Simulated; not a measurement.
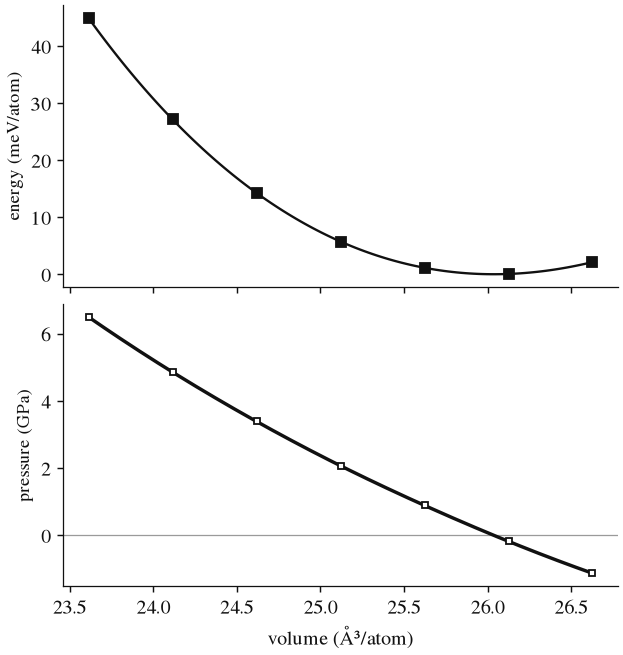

Calculation: plane-wave DFT, no spin polarisation; energies at scaled volumes of the given cell, shape and fractions fixed, counted from the fit's minimum, third-order Birch-Murnaghan fit. Level: PBE.

| setting | value |
| --- | --- |
| k mesh | 7×7×4 |
| occupations | Fermi–Dirac |
| smearing width | 0.05 eV |
| potentials | built-in PAW |
| wave cutoff | 420 eV |
| density cutoff | 1680 eV |

Starting cell:
```xyz
4
Lattice="4.1500 0.0000 0.0000 -2.0750 3.5940 0.0000 0.0000 0.0000 6.7370" Properties=species:S:1:pos:R:3 pbc="T T T"
Cd    2.0750    1.1980    3.3685
Cd    0.0000    2.3960    0.0000
S     2.0750    1.1980    5.8949
S     0.0000    2.3960    2.5264
```

Caption: Energy and pressure against volume for CdS, space group P6_3mc (No. 186).

A third-order Birch–Murnaghan fit gives V0 = 26.04 Å³/atom, B0 = 53.2 GPa and B′ = 4.6. The energy is 44.95 meV/atom at volume 23.61 Å³/atom and 2.13 meV/atom at 26.63 Å³/atom; the lowest computed point is at volume 26.13 Å³/atom (0.05 meV/atom). The pressure falls from 6.50 GPa at volume 23.61 Å³/atom to −1.13 GPa at 26.63 Å³/atom, and changes sign near 26.04 Å³/atom.

Caveats: the atomic fractions, and in a volume scan the shape, are frozen while scaling, which makes layered, chain and framework solids too stiff.

A run of the PBE equation of state behind this (4 atoms in its input) took 34 s of wall time on one thread of Intel Xeon at 2.3 GHz. The host was shared, so the time is rough. The program was a development build.
